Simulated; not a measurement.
Input

```
crystal:
  lattice:
    - [1.6030896288, 0.9255442287, 4.0982259052]
    - [-1.6030896288, 0.9255442287, 4.0982259052]
    - [0.0, -1.8510884574, 4.0982259052]
  atoms:
    - { symbol: Sn, position: [0.5, 0.5, 0.5] }
    - { symbol: O, position: [0.245000868, 0.245000868, 0.245000868] }
    - { symbol: O, position: [0.754999132, 0.754999132, 0.754999132] }
basis:
  ecutwfc: 420
kpoints:
  mp_grid: { grid: [12, 12, 12] }
hamiltonian:
  xc: lda
scf:
  occupations: { method: gaussian, width: 0.02 }
output:
  forces: true
  stress: true
  eigenvalues: true
  write_density: true
  write_potential: true
  elf: true
  volumetric_format: npy
relax:
  adjacent_minimum: "off"
  f_tol: 0.005
  max_steps: 80
  cell: { stress_tol: 0.05 }
```

Launched as:

```sh
dft run input.yaml --threads 2 --pin off --max-ram 5120MiB --backend cpu --events-out ev --progress --plain --runs-dir out
```

Below, planes, directions and counts refer to the conventional cell (a = 3.21 Å, b = 3.21 Å, c = 12.24 Å, α = 90.00°, β = 90.00°, γ = 120.00°).

The fields are those of the run's last geometry, not of the input's.

Space group R-3m; a cell that goes back to a database of computed crystals (as listed there, or changed since), not necessarily the ambient phase.

Theory: DFT LDA, scalar-relativistic, plane waves, PAW.

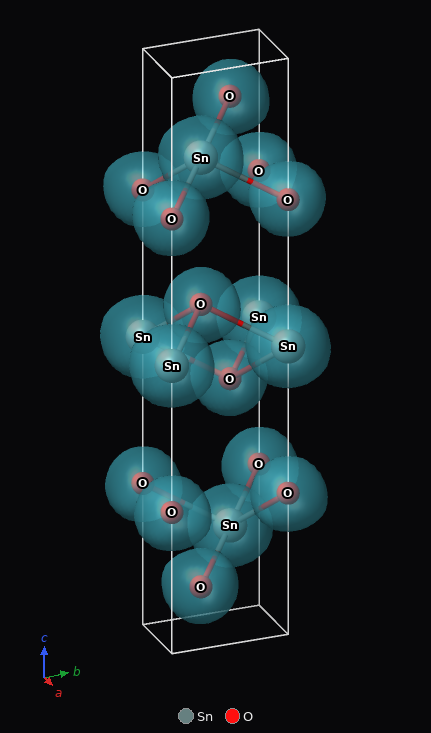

SnO2. Isosurface of the valence charge density (pseudo) at 0.8 e/Å³ (cyan), seen slightly off an axis. Sticks mark near contacts.

Core electrons are frozen (PAW), and the valence fields are smoothed inside the atomic spheres.

> Which contacts does the surface bridge?

At this value the density breaks into separate islands; it holds about 75 % of the electrons treated as valence (semicore included). It bridges none of the near contacts. It is pinched off along the sampled Sn–O (2.09 Å) contacts. On the grid the lowest density along these lines, outside the cores, is 0.65 e/Å³ (Sn–O, 2.09 Å).

> Does the calculation make it a metal, or give it a gap?

It is gapped, with a Kohn–Sham gap of 1.6 eV on the k-point mesh, an upper bound to the gap of this method.
